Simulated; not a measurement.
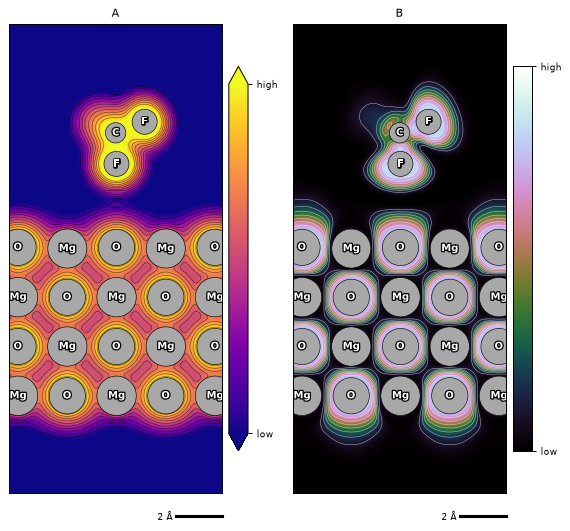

Mg16HCO16F3 (slab): 2 fields on the (11̄0) plane of the calculation cell, a cut from vacuum to vacuum, with unlabelled colour scales. Grey discs cover the atomic cores.

Relaxed with some atoms or directions held in place (force components of up to 0.4 eV/Å remain).

Theory: DFT PBE, scalar-relativistic, plane waves, PAW.

> Which field does each panel show? The fields are: electron localisation function and valence pseudo-density.

Panel A: valence pseudo-density. Panel B: electron localisation function. From the grid: C–F (1.35 Å): the density is about 2.3 e/Å³ at the midpoint; the ELF peaks at about 0.80 between the atoms: a polar covalent bond. Mg–O (2.13 Å): the density is about 0.33 e/Å³ at the midpoint; the ELF peaks at about 0.85 in the valence shell of O, 0.6 Å from its nucleus, and is about 0.35 at the midpoint; a largely ionic contact.

Run time: the PBE relaxation behind this (37 atoms in its input) took 3.8 min (wall time) on 4 threads of Intel Xeon Platinum 8259CL (Skylake/Cascade Lake), with a peak memory of 3.4 GiB. The host was shared, so the time is rough. The program was a development build.
